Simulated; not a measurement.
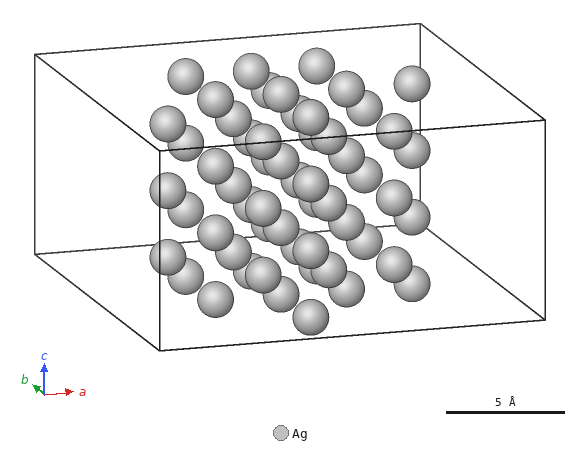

This is the input geometry for a relaxation of a wire of composition Ag. A spheres-only model of the 3 repeat of the cell, with the vacuum cut short (origin shifted), seen slightly off an axis.

Case: wire along [1 1 0], 16 atoms a period.

All numbers below come from DFT PBE, scalar-relativistic, plane waves, PAW.

Input
```yaml
crystal:
  lattice:
    - [19.3, 0.0, 0.0]
    - [0.0, 19.7, 0.0]
    - [0.0, 0.0, 2.932498165]
  atoms:
    - { symbol: Ag, position: [0.2340999073, 0.552629171, 1.0] }
    - { symbol: Ag, position: [0.5379857275, 0.7631458551, 0.0] }
    - { symbol: Ag, position: [0.5379857275, 0.552629171, 0.0] }
    - { symbol: Ag, position: [0.5379857275, 0.3421124869, 0.0] }
    - { symbol: Ag, position: [0.4620142725, 0.6578875131, 0.5] }
    - { symbol: Ag, position: [0.4620142725, 0.447370829, 0.5] }
    - { symbol: Ag, position: [0.4620142725, 0.2368541449, 0.5] }
    - { symbol: Ag, position: [0.7659000927, 0.447370829, 0.5] }
    - { symbol: Ag, position: [0.3100713624, 0.6578875131, 0.5] }
    - { symbol: Ag, position: [0.3100713624, 0.447370829, 0.5] }
    - { symbol: Ag, position: [0.6139571826, 0.6578875131, 0.5] }
    - { symbol: Ag, position: [0.6139571826, 0.447370829, 0.5] }
    - { symbol: Ag, position: [0.3860428174, 0.552629171, 1.0] }
    - { symbol: Ag, position: [0.3860428174, 0.3421124869, 1.0] }
    - { symbol: Ag, position: [0.6899286376, 0.552629171, 0.0] }
    - { symbol: Ag, position: [0.6899286376, 0.3421124869, 0.0] }
basis:
  ecutwfc: 420
kpoints:
  mp_grid: { grid: [1, 1, 18] }
hamiltonian:
  xc: pbe
scf:
  occupations: { method: gaussian, width: 0.05 }
output:
  forces: true
  stress: true
  eigenvalues: true
  populations: true
  write_density: true
  write_potential: true
  elf: true
  volumetric_format: npy
relax:
  adjacent_minimum: "off"
  f_tol: 0.02
  max_steps: 45
  cell: { fix: [a, b, alpha, beta, gamma], stress_tol: 0.03 }
```

Command:
```bash
dft run input.yaml --threads 4 --pin off --max-ram 11264MiB --backend cpu --events-out ev --progress --plain --runs-dir out
```

Where does the relaxation end?

Answer. The largest moves relative to the structure's centre, 0.19 Å, are those of Ag1 and Ag8. Along the periodic axis the drawn cell goes c 8.797 → 8.557 Å (−2.7 %). Some distances before and after: Ag3–Ag5 2.932 → 3.046 Å, Ag1–Ag13 2.932 → 2.830 Å, Ag2–Ag5 2.932 → 2.838 Å, Ag10–Ag10 2.932 → 2.852 Å. Among the angles between lasting bonds that change: Ag4–Ag7–Ag14 60.0° → 62.5°, Ag4–Ag7–Ag14 90.0° → 92.2°. Over 4 accepted moves (5 points after the start) the energy falls by 0.236 eV per cell of the calculation. The largest force component goes from 0.36 to 0.004 eV/Å. The SCF was repeated once at an unchanged geometry on a basis and grid sized afresh for the cell, which shifted the energy by 3.7 meV per cell of the calculation at most. Cost: 4.8 min on 4 threads of Intel(R) Xeon(R) Platinum 8488C (Sapphire Rapids), with other jobs on the host, peak memory 4.1 GiB.

After the run, drawn alike:

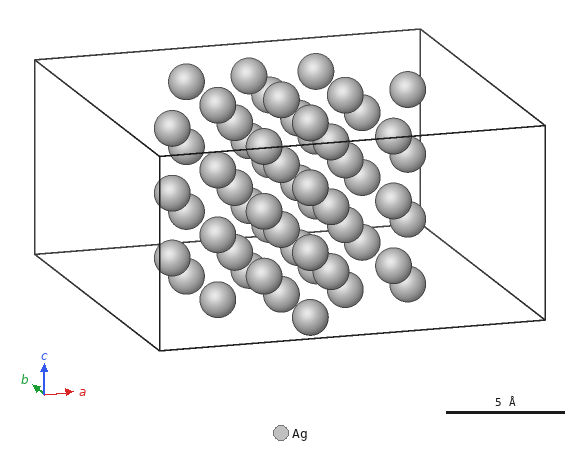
